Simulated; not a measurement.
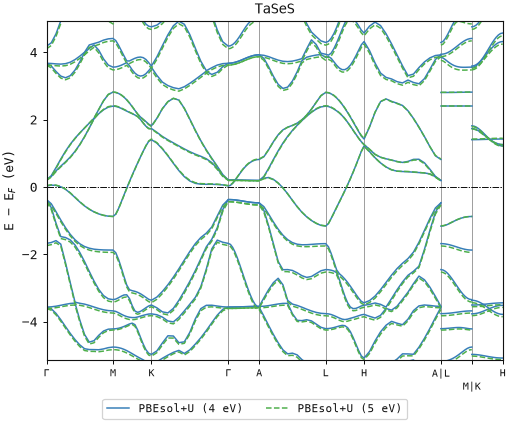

Band structures of TaSeS, space group P3m1, 3 atoms in the cell (a = 3.433 Å, c = 6.400 Å (hexagonal axes)), by two methods on the same cell. Each is counted from its own Fermi level.

Question: How do the methods compare?

Answer: Both give a metal. Levels within 1 eV of the Fermi level in either run differ by 0.02 eV on average and by 0.06 eV at most (between Γ and A).

Settings. PBEsol+U (4 eV): Ta d U = 4 eV, built-in PAW, no spin polarisation, no spin-orbit coupling, 9×9×4 k mesh, 420 eV cutoff, Fermi-Dirac smearing of 0.05 eV. PBEsol+U (5 eV): Ta d U = 5 eV, built-in PAW, no spin polarisation, no spin-orbit coupling, 9×9×4 k mesh, 420 eV cutoff, Fermi-Dirac smearing of 0.05 eV.

An odd number of electrons without spin polarisation forces a metal. Spin-orbit coupling is left out, which matters for Ta and Se. The PAW data sets were made with another functional. The cell comes from a database of computed structures, and whether it is the stable form of this composition wasn't checked.

Of two timed runs behind this (PBEsol+U band structure; inputs of 3 atoms), the shorter took 25 s of wall time and the longer 29 s, on 2 threads of Intel Xeon at 2.5 GHz (Skylake/Cascade Lake). The hosts were shared, and the program was a development build.
